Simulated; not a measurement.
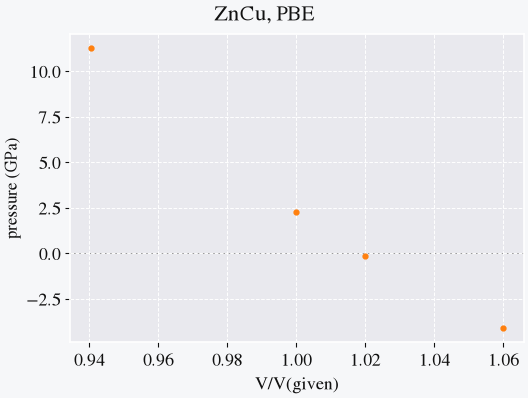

The figure shows the pressure against V/V(given) for ZnCu, space group Pm-3m (No. 221).

Cell as given: a = 2.945 Å, b = 2.945 Å, c = 2.945 Å, α = 90.00°, β = 90.00°, γ = 90.00°; 2 atoms.

Computed with an electronic-structure code: periodic Kohn-Sham DFT of a crystal at fixed atoms, scaled to the stated factor times the given cell; pressure positive in compression. Level: PBE.

method frozen-core PAW; relativity scalar; k mesh 14×14×14; occupations Fermi–Dirac; smearing width 0.05 eV; wave cutoff 420 eV; PAW set soft_2.

V(given) is 12.77 Å³/atom.

The point at V/V(given) 0.980 is left out of the plot. What does the calculation give there?

| V/V(given) | pressure (GPa) |
| --- | --- |
| 0.980 | 4.9 |

Timing: 5 timed runs behind this (inputs of 2 atoms) took 5.5 to 31 s of wall time each (median 5.6 s), on one thread of Intel Xeon Platinum 8259CL (Skylake/Cascade Lake). The hosts were shared, and the program was a development build.
